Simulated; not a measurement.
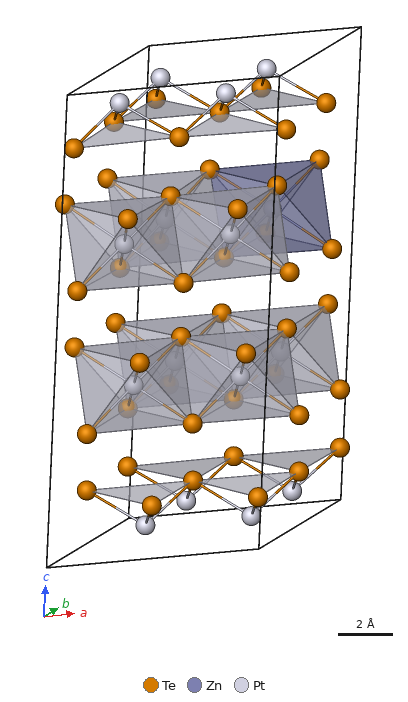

The structure (polyhedral view of the reduced cell, seen slightly off an axis; polyhedra are completed across the faces of the cell).

## Single-point calculation, with input and output: ZnPt15Te24 (part 1 of 2)

System: ZnPt15Te24 (defect cell, 40 atoms in the cell).
Method: DFT PBE, scalar-relativistic, plane waves, PAW, spin-polarised.

The structure derives from a Materials Project entry.

The program's output
```
Warning: checkpoint.read: spin seed differs: saved 0c06dae15c86…, current 742932df1470…; the loaded state replaces the seed-built initial guess (but the starting_ns of a DFT+U solve that opens without the state's occupation matrices), so the run may converge into the producing seed's basin, or, where the symmetry group that follows from this deck's starting moments and starting_ns does not hold the saved magnetisation, lose that magnetisation at its first build. Where atoms have moved since the state was saved, this difference can also decide whether moments are moved with them. A self-consistent run of this deck without the state starts from its starting moments and, under a DFT+U term, its starting_ns
scf.n_extra_bands = 15 over 333 filled bands (N_el = 666.0): the run solves 348 bands
Engine: dft, x86_64-unknown-linux-gnu
Pseudopotentials: kind: paw
Pseudopotential: Te, paw, valence charge 16, recommended cutoff 420 eV (normal), Te.paw
Pseudopotential: Zn, paw, valence charge 12, recommended cutoff 420 eV (normal), Zn.paw
Pseudopotential: Pt, paw, valence charge 18, recommended cutoff 420 eV (normal), Pt.paw
Functional definition: PBE
  parameter kappa = 0.804
  parameter beta = 0.06672455060314922
  exchange = pbe_x(kappa = kappa, mu = beta*pi^2/3)
  correlation = pbe_c(beta = beta)
Crystal: 40 atoms, lattice volume = 993.035 Å³
Basis set: ecut = 420 eV, 19463 PW (Γ), exchange–correlation on 108×108×240 points (8 copies of the dense FFT grid, shifted against one another)
Bands: 348, of which v1, the nominal top of the filled ones, is band 333 counted from 1 (332 counted from 0)
Symmetry: 1 space group operations
Space group: P1 (ITA 1), of the structure as read, at distance tolerance 1.0e-4 Å
k-points: 4
Non-local potential: Te, projectors of the file, l = 0: 2, l = 1: 2, l = 2: 2, l = 3: 2
Non-local potential: Zn, projectors of the file, l = 0: 2, l = 1: 2, l = 2: 3, l = 3: 1
Non-local potential: Pt, projectors of the file, l = 0: 3, l = 1: 2, l = 2: 2, l = 3: 1
PAW form: soft (Blöchl's): semilocal exchange-correlation on the pseudo side does not see the compensation charge
PAW one-centre angular grid: Te, 590 points (default); XC on 64 Gauss nodes
PAW one-centre angular grid: Zn, 590 points (default); XC on 64 Gauss nodes
PAW one-centre angular grid: Pt, 590 points (default); XC on 64 Gauss nodes
Initial density: read from a saved state, or passed on in memory by an earlier SCF of this step, an earlier step, the calling program or the single point that the run made first
Stability of the state it starts from, as read at its close in the collinear treatment: not read negative (Ritz values of 1 − χ₀K, real part plus size of imaginary part, from 0.99 to 1.0, by its mixing steps under no symmetry); its run was given moments
Initial wavefunctions: pseudopotential atomic-orbital guess
Functional: x = pbe(κ = 0.804, μ = 0.2195149727645171), c = pbe(β = 0.06672455060314922)
iter 1 solved again at ethr=5.13e-8 eV; its pass at ethr=3.10e-3 eV (dr2=3.42e-4 eV) is discarded
SCF iter   1: F=—  HF=-358696.859964 eV  |F-HF|=—  |Δ(HF+E_count)|=         —  Δρ=6.16e-7 (↑6.16e-7 ↓6.15e-7)  dr2=2.45e-8  dr2_m=9.71e-13  M=-0.000 μB ∫|m|=0.000 μB  β_m=0.30  ethr=5.13e-8  ⟨swp⟩=5.0  Hψ=21028  notcnv=0
eigensolver tolerance schedule: the retry pair's looser diagonalisation over-reported the residual by 13950.80 of it (diagonalisation noise at 0.30 of the residual, at the tolerance the schedule requests for it); recorded, not acted on — ethr = c·dr2/N_el stays at c = 1.0e-1
preconditioner: auto → Resta (q_TF=auto, 2.553 Å⁻¹)  ε∞=14.1  [insulator: Δε(μ)=0.074 eV  Ē_g=5.692 eV  σ=0.050 eV  W_gap=0.69  n_scr=284 (ndim 8)  ℏωp=20.6 eV  f_vac=0.018  D(μ)=11.81/eV (n_scr^D=48)  ε∞_Penn≈14.1]
spin=Collinear: Resta preconditioning applied to the charge; magnetization (m = ρ↑ − ρ↓) channel mixes plain (no charge-response kernel on spin).
SCF iter   2: F=—  HF=-358696.860687 eV  |F-HF|=—  |Δ(HF+E_count)|=   7.23e-4  Δρ=2.70e-7 (↑2.68e-7 ↓2.70e-7)  dr2=6.83e-9  dr2_m=4.18e-13  M=-0.000 μB ∫|m|=0.000 μB  β_m=0.36  ethr=3.68e-12  ⟨swp⟩=7.0  Hψ=12871  notcnv=0
SCF iter   3: F=-358696.860687 eV  HF=-358696.860687 eV  |F-HF|=9.31e-10  |Δ(HF+E_count)|=  7.57e-10  Δρ=1.84e-7 (↑1.84e-7 ↓1.84e-7)  dr2=2.99e-9  dr2_m=2.57e-13  M=-0.000 μB ∫|m|=0.000 μB  ethr=1.03e-12  ⟨swp⟩=1.0  Hψ=6644  notcnv=0
SCF 1 converged in 3 iterations: F = -358696.860687 eV  dr2 = 2.99e-9
  greatest PAW one-centre occupation: 1.000 electrons in one spin orbital (limit 2), on the Pt atom at site 30 (counted from 0), in its partial waves of l = 0
NSCF: frozen V_eff on 4 k-points
SCF converged after 3 iterations
Stability not told: one more pass did not bear out a value that the check read (along that value's direction the trial steps together read 4.4e-1, that pass 7.1e-1); the value that it reports is 4.4e-1: no lower mode is shown, and none is ruled out
Magnetization: -0.0000 μB (333.0000 up, 333.0000 down)
Absolute magnetization: 0.0000 μB (∫|ρ↑−ρ↓|, with the PAW one-centre terms)
Spin contamination: 0.0000 ħ² per cell (⟨S²⟩ above its minimum at these occupations)
Per-site moments (μB) at R_I (Å): [(-1.3115527139075378e-7, 1.118840813528452), (-1.7294037800633862e-7, 1.1148683770000825), (-1.6411837276710878e-7, 1.1148340770830998), (-2.7301831983645142e-8, 1.1135041272714894), (3.378002146272076e-8, 1.0837261354337666), (1.8559523767693676e-8, 1.0823519555176189), (2.6615127003928656e-8, 1.0827243003894154), (4.494425862566534e-8, 1.08109028899632), (-2.1555198855509164e-7, 1.1115046549469383), (-8.975116134258483e-8, 1.11622725139499), (-7.871071849472376e-8, 1.1160201676911101), (-2.510249636084309e-8, 1.1126784382030805), (-3.074012661028988e-8, 1.114978733378728), (-1.8713800538370032e-8, 1.1135633625485468), (-1.7460900883118875e-8, 1.1135266212892134), (-9.879043425690975e-8, 1.1173258280935092), (-6.558060821251894e-9, 1.0791924628493024), (2.2892409822016278e-8, 1.0832850237889509), (2.6647618679104303e-8, 1.0831976610196892), (4.106760525210082e-8, 1.0851008620695977), (-4.4681145790925774e-8, 1.111618344941972), (-1.6526248404984357e-8, 1.1102443285895665), (-1.5975739013222862e-8, 1.1103859959928961), (1.448258596315643e-8, 1.124028382880419), (1.0321841713112426e-8, 1.1357160561434414), (2.7524463171643747e-8, 1.1115658009553175), (2.2620107296898483e-8, 1.1115046549469383), (1.6958760805183898e-8, 1.1126784382030805), (9.448864513746225e-9, 1.1138525861374036), (1.0228130896092635e-8, 1.111788221461035), (1.1104737303923911e-8, 1.111618344941972), (6.226874814133337e-9, 1.1102443285895665), (1.5133378969794913e-8, 1.0831976610196892), (2.975590358207836e-8, 1.0792463253578137), (3.0408042980169675e-8, 1.0791924628493024), (-2.918604951184775e-8, 1.0833351129984383), (1.8288542876541238e-8, 1.0837261354337666), (4.117832889050323e-8, 1.0823519555176189), (3.949892517146602e-8, 1.0827243003894154), (1.2010105305722551e-8, 1.08109028899632)]
Free energy (F): -358696.860687 eV
Harris-Foulkes:  -358696.860687 eV  (|F-HF|=9.31e-10)
Internal energy: -358696.845928 eV  (E = F + TS)
E sigma→0 (E₀):  -358696.853308 eV
Entropy (-TS):   -0.014759 eV (-0.369 meV/atom)
Fermi energy:    12.851761 eV
--- Per-component energies (eV) ---
  E_band       = -9537.893237
  E_kinetic    = 14040.135612
  E_local      = -68414.611947  (includes V_loc(G=0)·N_el)
  E_nonlocal   = -3844.885558
  E_hartree    = 34820.293578
  E_xc         = -7053.533769
  E_vxc        = -7103.140471  (∫ρ·V_xc dr)
  E_paw        = -255540.175959  (= ΣΔE_a)
  E_vpaw       = -13855.977277  (= ΣTr[D̂ρ^β])
  E_aug_tail   = -0.001462  (compensation charges beyond the density's cutoff)
  E_ewald      = -72704.066423
  E_smearing   = -0.014759  (= −TS)
  E_closure    = 0.000000  (closes the sum)
  Σ components = -358696.860687   (vs F -358696.860687, Δ=0.00e0)
--- Forces (eV/Å), atoms counted from 1 ---
  atom   1  Te     0.02017808     0.00213393    -0.02149482
  atom   2  Te     0.01100569     0.01609971     0.00751866
  atom   3  Te     0.01072832    -0.00973700     0.00533091
  atom   4  Te     0.00105482    -0.00097846     0.00382316
  atom   5  Te    -0.01180737    -0.00313477    -0.01861299
  atom   6  Te    -0.00157655     0.00085827    -0.00558068
  atom   7  Te    -0.00754924    -0.00419992    -0.00513412
  atom   8  Te    -0.01570656    -0.01054491     0.02525051
  atom   9  Te     0.00242388    -0.00039496     0.01093023
  atom  10  Te    -0.01508778    -0.00849815    -0.01810812
  atom  11  Te    -0.01183577     0.00315698    -0.01844573
  atom  12  Te    -0.00561195    -0.00164124    -0.01376808
  atom  13  Te    -0.00837306     0.00047169    -0.01050613
  atom  14  Te    -0.00373111     0.00158717    -0.00280619
  atom  15  Te    -0.00366885    -0.00055976    -0.00596304
  atom  16  Te     0.00492137     0.00195668    -0.00271060
  atom  17  Te     0.00622179    -0.00044549     0.03104477
  atom  18  Te    -0.01182163    -0.00436886    -0.00286939
  atom  19  Te    -0.00818290     0.00066171    -0.00167945
  atom  20  Te    -0.02404829     0.00019740     0.01099255
  atom  21  Te     0.00049142    -0.00282006     0.00723431
  atom  22  Te    -0.00047293     0.00544087     0.00968086
  atom  23  Te    -0.00398429    -0.00625361     0.01062132
  atom  24  Te     0.00322554     0.00101080     0.00908147
  atom  25  Zn     0.02699591     0.01211498     0.00404440
  atom  26  Pt    -0.02414508    -0.01326715     0.00733919
  atom  27  Pt    -0.01558169     0.00221360     0.00420826
  atom  28  Pt     0.00718682    -0.00241175    -0.00600557
  atom  29  Pt     0.00219905    -0.00161258    -0.00883386
  atom  30  Pt     0.00054346     0.00355861     0.01203914
  atom  31  Pt     0.00218858    -0.00227140     0.00908505
  atom  32  Pt     0.01421856     0.00131810     0.00909307
  atom  33  Pt    -0.02136611    -0.00689039    -0.01224850
  atom  34  Pt    -0.01325875     0.00239181    -0.01630174
  atom  35  Pt     0.01009743    -0.00082736    -0.02956948
  atom  36  Pt     0.03364603     0.00578963     0.01115830
  atom  37  Pt     0.00670516    -0.00152973    -0.01886896
  atom  38  Pt     0.02465879    -0.00429661     0.00677311
  atom  39  Pt     0.00813432     0.02542395     0.00153743
  atom  40  Pt     0.01099082     0.00029856     0.02271632
  max |Σ_I F_I| component: 5.90e-6 eV/Å
--- Band table (eV; the first three rows and the last of 8) ---
  k-point 0 ↑: bands = ["-85.9978", "-85.9857", "-85.9841", "-85.9838", "-85.9803", "-85.9789", "-85.9776", "-85.5348", "-85.5330", "-85.4964", ... 138 levels left out ..., "-24.3144", "-24.3117", "-24.2121", "-24.2075", "-24.1753", "-24.1620", "-24.1556", "-24.1189", "-24.1174", "-24.1131", "-24.1120", "-24.0777", "-24.0755", "-24.0749", "-24.0744", "-24.0740", "-24.0722", "-24.0710", "-24.0691", "-24.0685", "-24.0668", "-24.0660", "-24.0648", "-24.0166", "-24.0148", "-24.0127", "-24.0035", "-24.0005", "-23.9987",
      "-23.9930", "-23.9915", "-23.9901", "-0.4677", "-0.1099", "0.1093", "0.7483", "1.0953", "1.1365", "1.1533", "1.2282", "1.2636", "1.2996", "1.3084", "1.3199", "1.3257", "1.4064", "1.4714", "1.5630", "1.5737", "1.6391", "1.6593", "1.7162", "1.7268", "1.8307", "1.8497", "2.1614", "5.9002", "5.9078", "5.9271", "5.9279", "5.9810", "6.3127", "6.3631", "6.3643", "6.4597", "6.4923", "6.5067", "6.5399", "6.6022",
      "6.7454", "6.7524", "7.0224", "7.0315", "7.0442", "7.5708", "7.6233", "7.6239", "7.6446", "7.6675", "7.7245", "7.7566", "7.8277", "7.8629", "7.8978", "7.9171", "7.9522", "8.0024", "8.0039", "8.0257", "8.0607", "8.0629", "8.0835", "8.0928", "8.1345", "8.2441", "8.2578", "8.2595", "8.4524", "8.5346", "8.5500", "8.5950", "8.5974", "8.6144", "8.8189", "8.8307", "8.8522", "8.8700", "8.9468", "9.0110",
      "9.0748", "9.2802", "9.2889", "9.3575", "9.3738", "9.4159", "9.4165", "9.4294", "9.5882", "9.6349", "9.6413", "9.6595", "9.7074", "9.7549", "9.7624", "9.7672", "9.7766", "9.7907", "9.7967", "9.8127", "9.8309", "9.8416", "9.8661", "9.8848", "9.8972", "9.9005", "9.9218", "9.9367", "9.9969", "10.0067", "10.0938", "10.1248", "10.1566", "10.1809", "10.2757", "10.2833", "10.2993", "10.3425", "10.3647", "10.4047",
      "10.4067", "10.4167", "10.4483", "10.4582", "10.4630", "10.4807", "10.5305", "10.6535", "10.6556", "10.7117", "10.8367", "10.9131", "10.9463", "10.9529", "11.0619", "11.0726", "11.0743", "11.1360", "11.2773", "11.2818", "11.4426", "11.4470", "11.5158", "11.6110", "11.6279", "11.6897", "12.0012", "12.2817", "12.2985", "12.3524", "12.3997", "12.6017", "12.6519", "12.7372", "12.7379", "12.7619", "12.8993", "13.5235", "13.5989", "13.6171",
      "13.8145", "13.8196", "13.9634", "14.0890", "14.1072", "14.2246", "14.2969", "14.3459", "14.5321", "14.6112", "14.6651"]
```

The run behind this (40 atoms in its input, 3 SCF iterations) took 2.4 min of wall time on 8 threads of Intel Xeon 6975P-C (Granite Rapids), with a peak memory of 13 GiB. The command was `dft run input.yaml --threads 8 --pin off --max-ram 16384MiB --backend cpu --events-out ev --progress --plain --runs-dir out`. The host was shared, so the time is rough. The program was a development build.
